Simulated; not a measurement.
## Ti₃Al₅: 9 runs along one coordinate

System: Ti₃Al₅ (Pmm2, 8 atoms in the cell).
Method: DFT PBEsol, scalar-relativistic, plane waves, PAW, no spin polarisation.

The 9 runs differ only in the geometry, by a shift of atoms along one path in a fixed cell. The shift s is measured from run 5: Ti1 moves along the Cartesian direction (0.00, 1.00, 0.00). The structure derives from a Materials Project entry.

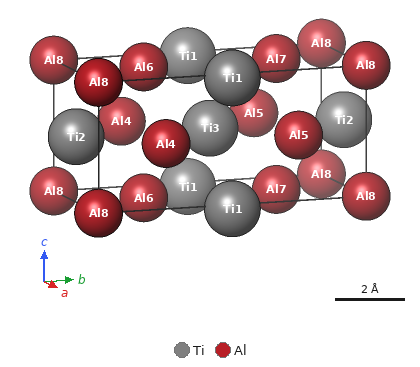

Figure 1. The structure of run 5 (spheres-only view of the cell of the calculation, set on other vectors, seen slightly off an axis; atoms are numbered from 1 in the order of the input). An atom can appear more than once, as a periodic image.

### Input of run 5
```yaml
crystal:
  lattice:
    - [3.88329512, 0.0, 0.0]
    - [0.0, 3.88329512, 0.0]
    - [0.0, 0.0, 8.2968849545]
  atoms:
    - { symbol: Ti, position: [0.0, 0.0309015916, 0.5] }
    - { symbol: Ti, position: [0.5, 0.5, 0.0] }
    - { symbol: Ti, position: [0.5, 0.5, 0.5] }
    - { symbol: Al, position: [0.0, 0.5, 0.2523516175] }
    - { symbol: Al, position: [0.0, 0.5, 0.7476483825] }
    - { symbol: Al, position: [0.5, 0.0, 0.2523516175] }
    - { symbol: Al, position: [0.5, 0.0, 0.7476483825] }
    - { symbol: Al, position: [0.0, 0.0, 0.0] }
basis:
  ecutwfc: 420
kpoints:
  mp_grid: { grid: [10, 10, 6] }
hamiltonian:
  xc: pbesol
scf:
  occupations: { method: gaussian, width: 0.15 }
output:
  forces: true
  stress: true
  eigenvalues: true
```

Command:
```bash
dft run input.yaml --threads 2 --pin off --max-ram 5120MiB --backend cpu --events-out ev --progress --plain --runs-dir out
```

Lattice vectors (Å) and fractional positions of run 5:
```
   3.883295    0.000000    0.000000
   0.000000    3.883295    0.000000
   0.000000    0.000000    8.296885
Ti  0.000000  0.030902  0.500000
Ti  0.500000  0.500000  0.000000
Ti  0.500000  0.500000  0.500000
Al  0.000000  0.500000  0.252352
Al  0.000000  0.500000  0.747648
Al  0.500000  0.000000  0.252352
Al  0.500000  0.000000  0.747648
Al  0.000000  0.000000  0.000000
```

Run 7 differs from it as follows:
```diff
-    - { symbol: Ti, position: [0.0, 0.0309015916, 0.5] }
+    - { symbol: Ti, position: [0.0, 0.0540777854, 0.5] }
```

### Results, with one run withheld

```tsv
run	shift s of Ti1 (Å)	free energy per atom, from the lowest run given (meV)	pressure (GPa)	force along the path (eV/Å)
1	−0.4200	57.58	1.25	3.187
2	−0.3000	19.20	0.46	1.922
3	−0.1800	0.00	0.04	0.639
4	−0.0300	3.00	0.11	−0.959
5	0.0000	7.19	0.20	−1.280
6	0.0300	12.60	0.32	−1.601
7	0.0900	?	?	?
8	0.1200	36.01	0.81	−2.561
9	0.1500	46.21	1.02	−2.876
```

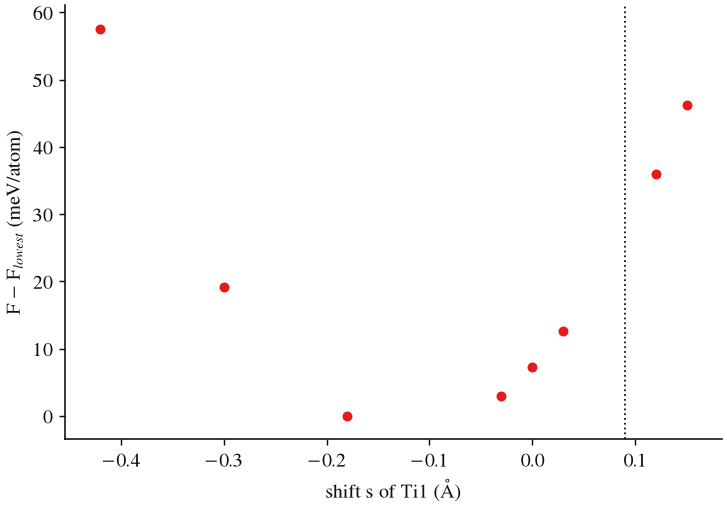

Figure 2. Free energy per atom of the runs given; the dotted line marks run 7.

Fit the runs given and predict run 7.

A cubic polynomial in the coordinate, fitted to the 8 runs given, misses them by at most 0.01 meV per atom. With x = s + 0.0787, it reads F = −1.2655 + 55.038 x + 666.82 x² + 1.1344 x³ (meV per atom). At run 7 it gives 27.00 meV per atom, and the run itself gives 27.01. The slope of the fit gives a force −dF/ds of −2.241 eV/Å along the path (summed over the atoms that move), and the printed forces give −2.242 eV/Å. The fit has its minimum at s = −0.1200 Å.

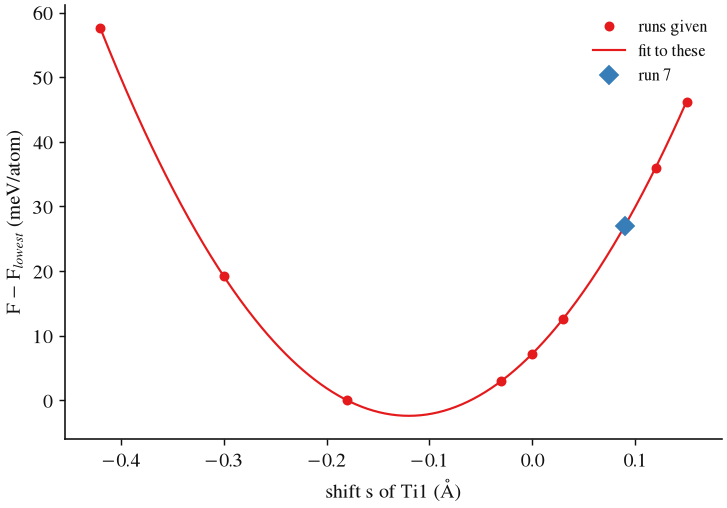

Figure 3. The fit and the withheld run.

### Output, shortened to warnings, some set-up lines, iterations and results (run 7)
```
Basis set: ecut = 420 eV, 2483 PW (Γ), exchange–correlation on 54×54×120 points (8 copies of the dense FFT grid, shifted against one another)
Symmetry: 4 space group operations
k-points: 144 of 600 (time reversal used)
Initial density: superposition of atomic densities (neutral atoms: chi_scale 0, normalization atom), corrected by the library's trained network
[...]
SCF iter   1: F=—  HF=-10047.509704 eV  |F-HF|=—  |Δ(HF+E_count)|=         —  Δρ=1.35e-2  dr2=7.31e-1  ethr=1.77e-3  ⟨swp⟩=6.5  Hψ=22584  notcnv=0
SCF iter   2: F=—  HF=-10047.472740 eV  |F-HF|=—  |Δ(HF+E_count)|=   3.70e-2  Δρ=6.08e-3  dr2=1.73e-1  ethr=1.43e-3  ⟨swp⟩=2.0  Hψ=6416  notcnv=0  defer=23
SCF iter   3: F=—  HF=-10047.462014 eV  |F-HF|=—  |Δ(HF+E_count)|=   1.07e-2  Δρ=7.80e-4  dr2=1.02e-3  ethr=3.39e-4  ⟨swp⟩=2.0  Hψ=4983  notcnv=0  defer=23
SCF iter   4: F=—  HF=-10047.461878 eV  |F-HF|=—  |Δ(HF+E_count)|=   1.36e-4  Δρ=1.73e-4  dr2=1.41e-4  ethr=2.00e-6  ⟨swp⟩=2.0  Hψ=6091  notcnv=0  defer=23
SCF iter   5: F=—  HF=-10047.461860 eV  |F-HF|=—  |Δ(HF+E_count)|=   1.84e-5  Δρ=4.21e-5  dr2=4.16e-6  ethr=2.76e-7  ⟨swp⟩=2.1  Hψ=5710  notcnv=0  defer=23
SCF iter   6: F=—  HF=-10047.461874 eV  |F-HF|=—  |Δ(HF+E_count)|=   1.39e-5  Δρ=1.35e-5  dr2=3.46e-7  ethr=8.16e-9  ⟨swp⟩=2.1  Hψ=6736  notcnv=0  defer=219
SCF iter   7: F=-10047.461874 eV  HF=-10047.461874 eV  |F-HF|=1.00e-8  |Δ(HF+E_count)|=   6.21e-8  Δρ=2.98e-6  dr2=1.37e-8  ethr=1.96e-10  ⟨swp⟩=9.3  Hψ=19867  notcnv=0
SCF 1 converged in 7 iterations: F = -10047.461874 eV  dr2 = 1.37e-8
SCF converged after 7 iterations
Free energy (F): -10047.461874 eV
Harris-Foulkes:  -10047.461874 eV  (|F-HF|=1.00e-8)
Internal energy: -10047.400184 eV  (E = F + TS)
E sigma→0 (E₀):  -10047.431029 eV
Entropy (-TS):   -0.061689 eV (-7.711 meV/atom)
Fermi energy:    10.598202 eV
--- Per-component energies (eV) ---
  E_band       = -470.593477
  E_kinetic    = 941.235771
  E_local      = -3695.426684  (includes V_loc(G=0)·N_el)
  E_nonlocal   = 83.578806
  E_hartree    = 1624.450895
  E_xc         = -490.970224
  E_vxc        = -515.330588  (∫ρ·V_xc dr)
  E_paw        = -5344.206933  (= ΣΔE_a)
  E_vpaw       = -533.557469  (= ΣTr[D̂ρ^β])
  E_aug_tail   = 0.000335  (compensation charges beyond the density's cutoff)
  E_ewald      = -3166.575997
  E_core_change = 0.513848  (= ΣΔE_core)
  E_smearing   = -0.061689  (= −TS)
  E_closure    = -0.000000  (closes the sum)
  Σ components = -10047.461874   (vs F -10047.461874, Δ=0.00e0)
--- Forces (eV/Å), atoms counted from 1 ---
  atom   1  Ti     0.00000000    -2.24197306     0.00000000
  atom   2  Ti     0.00000000     0.16188634     0.00000000
  atom   3  Ti     0.00000000     1.15581636     0.00000000
  atom   4  Al     0.00000000     0.25650998    -0.11932630
  atom   5  Al     0.00000000     0.25650998     0.11932630
  atom   6  Al     0.00000000     0.19172484    -0.00024308
  atom   7  Al     0.00000000     0.19172484     0.00024308
  atom   8  Al     0.00000000     0.02781028     0.00000000
  max |Σ_I F_I| component: 9.55e-6 eV/Å
--- Stress (GPa, compression-positive) ---
        0.850409       0.000000       0.000000
        0.000000       0.617475       0.000000
        0.000000       0.000000       0.403549
  P = ⅓ Tr σ = 0.6238 GPa (6.238 kbar)
```

Run times: 9 timed runs behind this (PBEsol single point; inputs of 8 atoms) needed 13 s of wall time each, on 2 threads of Intel Xeon 6975P-C (Granite Rapids). The hosts were shared, and the program was a development build.
